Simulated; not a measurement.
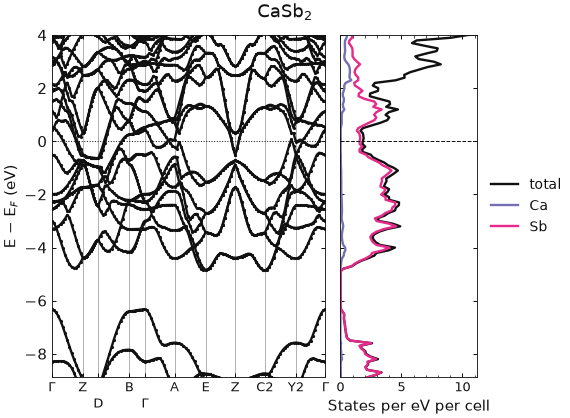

Band structure and density of states. Energies are counted from the Fermi level. The path runs straight from each named point to the next. The partial curves are projected on Löwdin-orthogonalised atomic shells; they sum to less than the total at higher energies, where shells without a projector contribute.

The material is CaSb₂, space group P2_1/m, 6 atoms in the cell.

Level of theory: DFT PBEsol, scalar-relativistic, plane waves, PAW, no spin polarisation, 8×8×4 k mesh, Gaussian smearing of 0.1 eV.

Q: Metal, semiconductor or insulator?

A: A metal: 3 bands cross the Fermi level along this path.

Q: What is the density of states at the Fermi level?

A: The density of states at the Fermi level is about 1.9 per eV and cell (mean within 0.25 eV), or 0.32 per atom.

Q: Which levels at B lie nearest to the Fermi level?

A: At B the nearest levels lie 0.68 eV below and 0.26 eV above the Fermi level.

Q: By band count a gap could open at this filling. What closes it?

A: The last band that the electron count would fill rises to 0.50 eV above the Fermi level between Γ and Z, leaving holes there, and the next band dips to 0.64 eV below it at D, holding electrons: an overlap of 1.14 eV.

Q: Which states dominate at the Fermi level?

A: By projected weight, the states within 0.3 eV of the Fermi level are Sb almost alone.

Cost: the PBEsol single point behind this (6 atoms in its input) took 98 s of wall time on 2 threads of Arm Neoverse V2, with a peak memory of 1.5 GiB. Command: `dft run input.yaml --threads 2 --pin off --max-ram 5120MiB --backend cpu --events-out ev --progress --plain --runs-dir out`. The host was shared, and the program was a development build.
